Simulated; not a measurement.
# Al6P6H (charge +1): single-point calculation

- system: Al6P6H (defect cell, 13 atoms in the cell, total charge +1)
- method: DFT PBE, scalar-relativistic, plane waves, PAW, PAW set soft_1, no spin polarisation

The structure derives from an entry of the Crystallography Open Database. Figures and captions count atoms from 1; the log counts them from 0 in places.

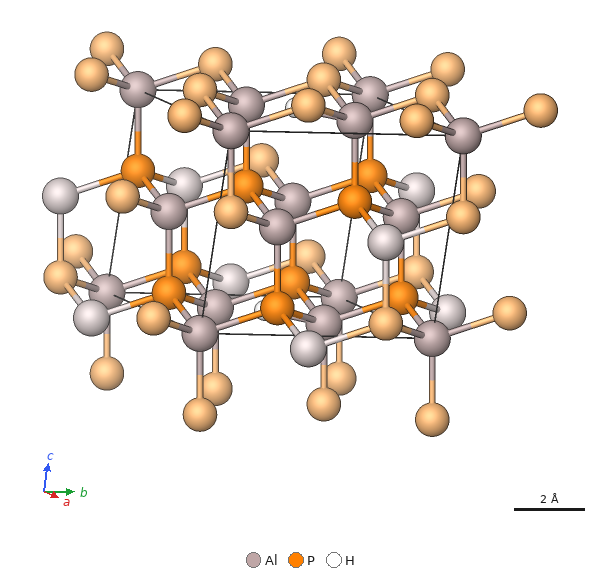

**Figure 1.** The structure as given in the input (ball-and-stick view of the cell of the calculation, seen slightly off an axis; neighbours outside the cell are drawn fainter).

The input
```yaml
crystal:
  lattice:
    - [-5.5065207324, -2.7532603662, 2.7532603662]
    - [-2.7532603662, 2.7532603662, 5.5065207324]
    - [-5.5065207324, 2.7532603662, -2.7532603662]
  atoms:
    - { symbol: Al, position: [0.1666666667, 0.6666666667, 0.5] }
    - { symbol: Al, position: [0.6666666667, 0.6666666667, 0.0] }
    - { symbol: Al, position: [0.5, 0.0, 0.5] }
    - { symbol: Al, position: [0.0, 0.0, 0.0] }
    - { symbol: Al, position: [0.3333333333, 0.3333333333, 0.0] }
    - { symbol: Al, position: [0.8333333333, 0.3333333333, 0.5] }
    - { symbol: P, position: [0.125, 1.0, 0.625] }
    - { symbol: P, position: [0.625, 1.0, 0.125] }
    - { symbol: P, position: [0.4583333333, 0.3333333333, 0.625] }
    - { symbol: P, position: [0.9583333333, 0.3333333333, 0.125] }
    - { symbol: P, position: [0.2916666667, 0.6666666667, 0.125] }
    - { symbol: P, position: [0.7916666667, 0.6666666667, 0.625] }
    - { symbol: H, position: [0.7014129511, 0.3888613892, 0.0625103124] }
total_charge: 1
basis:
  ecutwfc: 420
kpoints:
  mp_grid: { grid: [4, 4, 4] }
hamiltonian:
  xc: pbe
  pseudopotentials: { kind: paw, paw: { folder: soft_1 } }
scf:
  occupations: { method: gaussian, width: 0.05 }
output:
  forces: true
  stress: true
  eigenvalues: true
  write_density: true
  write_potential: true
  elf: true
  volumetric_format: npy
```

Machine: 4 threads of Arm Neoverse N1, 98 GiB of memory available, shared host.

Launched with:
```bash
dft run input.yaml --threads 4 --pin off --max-ram 8192MiB --backend cpu --events-out ev --progress --plain --runs-dir out
```

Output
```
Engine: dft, aarch64-unknown-linux-gnu
Pseudopotentials: kind: paw
Pseudopotential: Al, paw, valence charge 3, recommended cutoff 420 eV (normal), [file]
Pseudopotential: P, paw, valence charge 5, recommended cutoff 420 eV (normal), [file]
Pseudopotential: H, paw, valence charge 1, recommended cutoff 420 eV (normal), [file]
Functional definition: PBE
  parameter kappa = 0.804
  parameter beta = 0.06672455060314922
  exchange = pbe_x(kappa = kappa, mu = beta*pi^2/3)
  correlation = pbe_c(beta = beta)
Crystal: 13 atoms, lattice volume = 250.451 Å³
Basis set: ecut = 420 eV, 4925 PW (Γ), exchange–correlation on 96×96×96 points (8 copies of the dense FFT grid, shifted against one another)
Bands: 37, of which v1, the nominal top of the filled ones, is band 24 counted from 1 (23 counted from 0)
Symmetry: 1 space group operations
Space group: P1 (ITA 1), of the structure as read, at distance tolerance 6.3e-5 Å
k-points: 36 of 64 (time reversal used)
Non-local potential: Al, projectors of the file, l = 0: 2, l = 1: 2, l = 2: 1
Non-local potential: P, projectors of the file, l = 0: 2, l = 1: 2, l = 2: 1
Non-local potential: H, projectors of the file, l = 0: 2, l = 1: 1
PAW form: soft (Blöchl's): semilocal exchange-correlation on the pseudo side does not see the compensation charge
PAW one-centre angular grid: Al, 110 points (default); XC on 64 Gauss nodes
PAW one-centre angular grid: P, 110 points (default); XC on 64 Gauss nodes
PAW one-centre angular grid: H, 110 points (default); XC on 64 Gauss nodes
Initial density: superposition of atomic densities (chi_scale 0.1, normalization cell, long waves kept (reshape's long-wave potential 0.01 eV rms))
Initial wavefunctions: pseudopotential atomic-orbital guess
Functional: x = pbe(κ = 0.804, μ = 0.2195149727645171), c = pbe(β = 0.06672455060314922)
SCF iter   1: F=—  HF=-7788.348721 eV  |F-HF|=—  |Δ(HF+E_count)|=         —  Δρ=4.64e-2  dr2=7.88e0  ethr=3.10e-3  ⟨swp⟩=8.5  Hψ=8082  notcnv=0  defer=67
preconditioner: auto → Resta (q_TF=auto, 2.072 Å⁻¹)  ε∞=4.5  [insulator: Δε(μ)=1.145 eV  Ē_g=8.748 eV  σ=0.050 eV  W_gap=1.00  n_scr=38 (ndim 8)  ℏωp=16.3 eV  f_vac=0.000  D(μ)=0.00/eV (n_scr^D=0)  ε∞_Penn≈4.5]
SCF iter   2: F=—  HF=-7786.611703 eV  |F-HF|=—  |Δ(HF+E_count)|=    1.74e0  Δρ=2.42e-2  dr2=1.76e0  ethr=3.10e-3  ⟨swp⟩=2.9  Hψ=2791  notcnv=0  defer=213
SCF iter   3: F=—  HF=-7786.247346 eV  |F-HF|=—  |Δ(HF+E_count)|=   3.64e-1  Δρ=4.69e-3  dr2=6.58e-2  ethr=3.10e-3  ⟨swp⟩=2.9  Hψ=2206  notcnv=0  defer=213
SCF iter   4: F=—  HF=-7786.260614 eV  |F-HF|=—  |Δ(HF+E_count)|=   1.33e-2  Δρ=9.40e-4  dr2=3.01e-3  ethr=1.37e-4  ⟨swp⟩=3.5  Hψ=2683  notcnv=0  defer=228
SCF iter   5: F=—  HF=-7786.263824 eV  |F-HF|=—  |Δ(HF+E_count)|=   3.21e-3  Δρ=3.37e-4  dr2=4.86e-4  ethr=6.27e-6  ⟨swp⟩=2.0  Hψ=1963  notcnv=0  defer=228
SCF iter   6: F=—  HF=-7786.264167 eV  |F-HF|=—  |Δ(HF+E_count)|=   3.44e-4  Δρ=7.35e-5  dr2=2.21e-5  ethr=1.01e-6  ⟨swp⟩=2.0  Hψ=1965  notcnv=0  defer=228
SCF iter   7: F=—  HF=-7786.264088 eV  |F-HF|=—  |Δ(HF+E_count)|=   7.89e-5  Δρ=1.69e-5  dr2=1.14e-6  ethr=4.60e-8  ⟨swp⟩=2.0  Hψ=1763  notcnv=0  defer=228
SCF iter   8: F=-7786.264089 eV  HF=-7786.264089 eV  |F-HF|=5.81e-8  |Δ(HF+E_count)|=   6.71e-7  Δρ=3.89e-6  dr2=6.67e-8  ethr=2.08e-10  ⟨swp⟩=23.9  Hψ=14487  notcnv=0
SCF 1 converged in 8 iterations: F = -7786.264089 eV  dr2 = 6.67e-8
  greatest PAW one-centre occupation: 0.780 electrons in one spin orbital (limit 2), on the P atom at site 9 (counted from 0), in its partial waves of l = 0
SCF converged after 8 iterations
Free energy (F): -7786.264089 eV
Harris-Foulkes:  -7786.264089 eV  (|F-HF|=5.81e-8)
Internal energy: -7786.264089 eV  (E = F + TS)
E sigma→0 (E₀):  -7786.264089 eV
Entropy (-TS):   -0.000000 eV (-0.000 meV/atom)
Fermi energy:    5.121799 eV
--- Per-component energies (eV) ---
  E_band       = 15.771832
  E_kinetic    = 550.015692
  E_local      = -484.958749  (includes V_loc(G=0)·N_el)
  E_nonlocal   = 252.738498
  E_hartree    = 152.820131
  E_xc         = -663.193569
  E_vxc        = -540.357736  (∫ρ·V_xc dr)
  E_paw        = -6165.759476  (= ΣΔE_a)
  E_vpaw       = -67.305190  (= ΣTr[D̂ρ^β])
  E_aug_tail   = -0.000799  (compensation charges beyond the density's cutoff)
  E_ewald      = -1427.925816
  E_smearing   = -0.000000  (= −TS)
  E_closure    = 0.000000  (closes the sum)
  E_deformation_potential = 11.919209  (in the stress; not in F)
  Σ components = -7786.264089   (vs F -7786.264089, Δ=0.00e0)
--- Forces (eV/Å), atoms counted from 1 ---
  atom   1  Al    -0.26692545     0.17650747    -0.26522568
  atom   2  Al     0.45106141     0.54984071     1.79217599
  atom   3  Al    -0.18364578     0.20915618    -0.16741636
  atom   4  Al     0.51411769    -0.69666029    -0.02505962
  atom   5  Al     0.08334432    -0.79664832     0.91509344
  atom   6  Al    -0.33901992     0.55858255    -0.49293811
  atom   7  P      0.02770373    -0.02167728     0.16092360
  atom   8  P     -0.02943720     0.17464449    -0.32834766
  atom   9  P      0.05496627    -0.00266566     0.02108786
  atom  10  P      0.82471293     0.44960061    -0.93694029
  atom  11  P      0.00276876    -0.03005268    -0.39922076
  atom  12  P      0.01076920    -0.14247050    -0.01641711
  atom  13  H     -1.15040779    -0.42815191    -0.25773331
  max |Σ_I F_I| component: 1.80e-5 eV/Å
--- Stress (GPa, compression-positive) ---
        0.768044      -0.522772       0.118522
       -0.522769       2.454815       0.401030
        0.118534       0.401022       3.731585
  P = ⅓ Tr σ = 2.3181 GPa (23.181 kbar)
--- Band table (eV; the first three rows and the last of 36) ---
  k-point 0: bands = ["-6.9918", "-5.3416", "-4.7541", "-4.5620", "-4.1161", "-4.0927", "-1.7343", "-0.5073", "-0.2864", "0.1577", "0.2755", "0.4666", "1.3184", "1.9368", "1.9952", "2.8138", "3.0287", "3.2523", "3.5222", "3.8292", "3.9605", "4.8047", "4.9441", "4.9742", "6.2933", "7.5192", "7.8210", "7.9753", "8.1678", "8.8836", "8.9309", "9.1193", "9.3962", "9.6027", "9.7855", "9.8292", "9.8951"]
  k-point 1: bands = ["-6.9013", "-5.4113", "-4.9330", "-4.5723", "-4.1163", "-4.0986", "-1.6853", "-0.2974", "-0.0018", "0.1865", "0.2824", "0.5277", "1.3611", "1.8849", "1.9679", "2.9046", "3.1137", "3.1918", "3.4229", "3.6823", "3.8602", "4.0131", "4.8416", "4.8623", "6.3627", "7.6719", "7.8941", "8.0232", "8.5365", "8.6581", "8.7397", "9.2833", "9.8093", "9.9593", "10.0314", "10.0843", "10.1944"]
  k-point 2: bands = ["-6.7886", "-5.5466", "-5.0523", "-4.5753", "-4.1177", "-4.1033", "-1.6416", "-0.3020", "-0.0217", "0.2815", "0.4870", "1.4223", "1.5319", "1.8936", "1.9059", "1.9313", "2.9338", "3.2321", "3.2808", "3.3150", "3.8810", "4.0751", "4.7385", "4.7528", "6.3920", "7.8409", "8.1280", "8.2226", "8.2960", "8.3842", "8.4732", "9.4676", "10.1305", "10.2751", "10.2996", "10.6227", "10.7264"]
  k-point 35: bands = ["-6.5316", "-5.5351", "-5.0362", "-4.7381", "-4.6984", "-4.1403", "-1.7299", "-0.2102", "0.1622", "0.3957", "0.9061", "1.3737", "1.7095", "2.2243", "2.5601", "2.7727", "2.9926", "3.0834", "3.6449", "3.7154", "3.7394", "3.7835", "4.1453", "4.1537", "5.7003", "6.9447", "7.3921", "7.7066", "8.2429", "8.3837", "8.6231", "9.1265", "9.3810", "9.5359", "9.7126", "9.7629", "9.8075"]
```

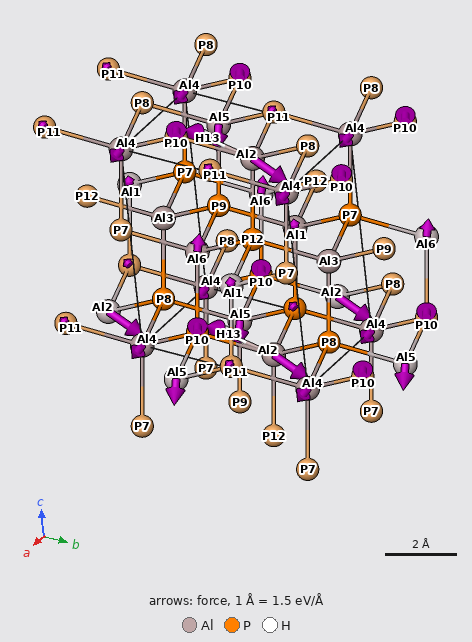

**Figure 2.** Forces on the atoms as pink arrows (ball-and-stick view of the cell of the calculation, seen slightly off an axis; neighbours outside the cell are drawn fainter; atoms are numbered from 1 in the order of the input); the smallest are left out. The largest act on Al2 (1.93 eV/Å); P10 (1.33 eV/Å); H13 (1.25 eV/Å); Al5 (1.22 eV/Å), among others. The geometry is not a stationary point of this energy.

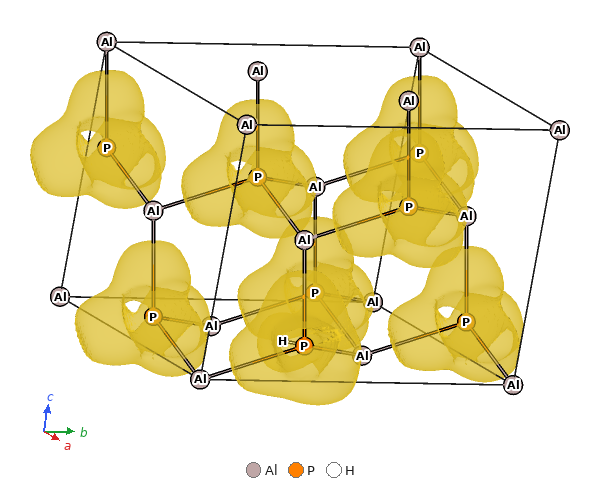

**Figure 3.** Isosurface of the electron localisation function at 0.75 (yellow), seen slightly off an axis. Core shells and regions of very low density are left out. Sticks mark near contacts. The outline is the calculation cell. Along the contacts the grid gives the following. Al–H (1.76 Å): the ELF climbs to about 1 towards the hydrogen, as it does in any bond to H. Al–P (2.38 Å): the ELF peaks at about 0.95 between the atoms (a shared electron pair). Core electrons are frozen (PAW), so the fields are smoothed inside the atomic spheres.

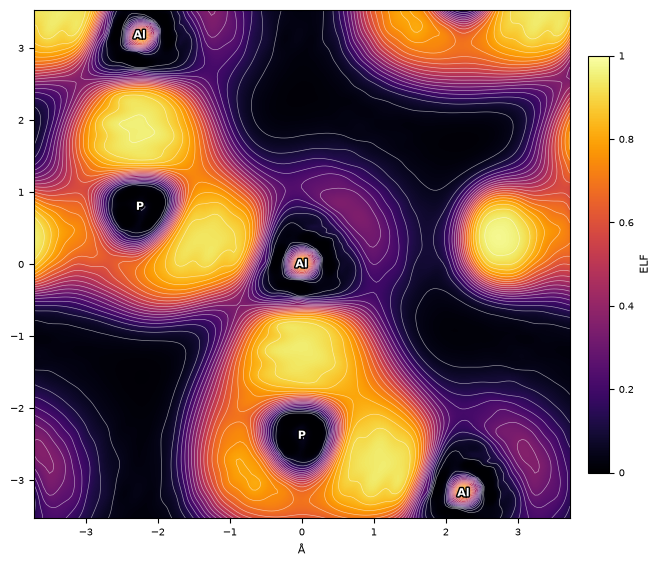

**Figure 4.** ELF on the (010) plane of the calculation cell. The section cuts through Al and P sites. Al–P (2.38 Å): the ELF peaks at about 0.95 between the atoms, which marks a covalent bond.

Results in brief

- outcome: converged
- electrons treated: 48
- free energy: −7786.2641 eV
- Fermi energy: 5.122 eV
- gap on the k-point mesh: 0.30 eV
- pressure: 2.32 GPa
- largest force (length of the vector): 1.928 eV/Å
- wall time: 18 s (CPU time 69 s)
- peak memory: 0.65 GiB
